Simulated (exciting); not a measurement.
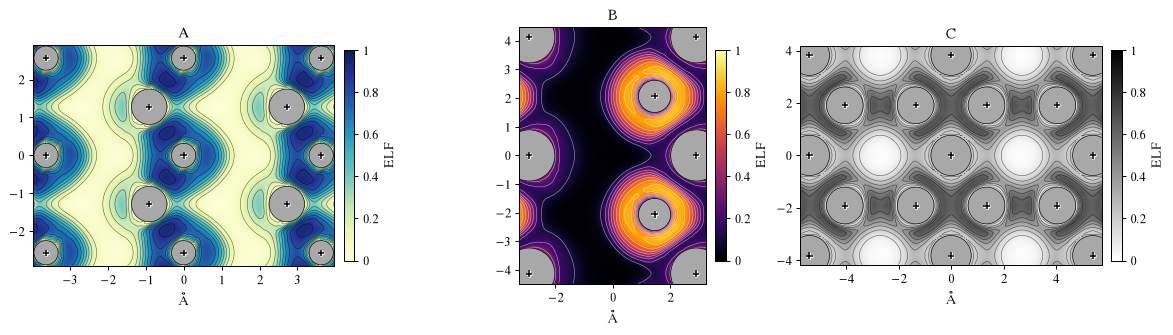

The electron localisation function of 3 systems, each on a plane through atoms (crosses mark nuclei in the plane; grey discs cover the cores).

All numbers below come from exciting sodium, Kohn-Sham DFT of a periodic cell, PBE, all-electron LAPW+lo, shipped species files.

System 1: CdS, the (011) plane of the conventional cell. Space group F-43m.

```xyz
8
Lattice="5.8330 0.0000 0.0000 0.0000 0.0000 -5.8330 0.0000 5.8330 0.0000" Properties=species:S:1:pos:R:3 pbc="T T T"
Cd    2.9165    0.0000   -2.9165
Cd    0.0000    2.9165   -2.9165
Cd    0.0000    0.0000    0.0000
Cd    2.9165    2.9165    0.0000
S     4.3748    1.4583   -4.3748
S     1.4583    4.3748   -4.3748
S     1.4583    1.4583   -1.4583
S     4.3748    4.3748   -1.4583
```

System 2: Si2Ni, the (011) plane of the conventional cell. Space group Fm-3m; spin-polarised.

```
Ni Si
1.0
     3.12116   -3.82262    2.20699
     3.12116    3.82262    2.20699
    -3.12116    0.00000    4.41398
Ni Si
4 8
Cartesian
  0.0000 -1.9113 3.3105
  3.1212 0.0000 2.2070
  0.0000 0.0000 0.0000
  0.0000 1.9113 3.3105
  0.7803 -1.9113 5.5175
  3.9014 0.0000 4.4140
  0.7803 0.0000 2.2070
  0.7803 1.9113 5.5175
  2.3409 -1.9113 3.3105
  2.3409 0.0000 6.6210
  -0.7803 0.0000 4.4140
  2.3409 1.9113 3.3105
```

System 3: BN, the (110) plane of the conventional cell. Space group F-43m; a cell that goes back to a database of computed crystals (as listed there, or changed since), not necessarily the ambient phase.

```
N B
1.0
     3.62600    0.00000    0.00000
     0.00000    0.00000   -3.62600
     0.00000    3.62600    0.00000
N B
4 4
Direct
  0.25000 0.75000 0.25000
  0.75000 0.75000 0.75000
  0.75000 0.25000 0.25000
  0.25000 0.25000 0.75000
  0.50000 0.50000 0.00000
  0.00000 0.50000 0.50000
  0.00000 0.00000 0.00000
  0.50000 0.00000 0.50000
```

**Match each panel to its system.**

Panel A is system 3, BN: the plane holds N and B. B–N (1.57 Å): the ELF peaks at about 0.95 between the atoms; a shared but strongly polarised pair. Panel B is system 1, CdS: the plane holds Cd and S. Cd–S (2.53 Å): the ELF peaks at about 0.85 in the valence shell of S, 0.9 Å from its nucleus, and drops to about 0.15 between the two atoms. Panel C is system 2, Si2Ni: the plane holds Ni and Si. Si–Ni (2.34 Å): the ELF peaks at about 0.70 between the atoms.

Run times: 3 timed runs behind this (PBE single point; inputs of 2 to 3 atoms) took 2.7 to 10 min of wall time each, on one thread of various Arm Neoverse processors. Launch command: `OMP_NUM_THREADS=1 exciting_smp`. The hosts were shared, so the times are rough.
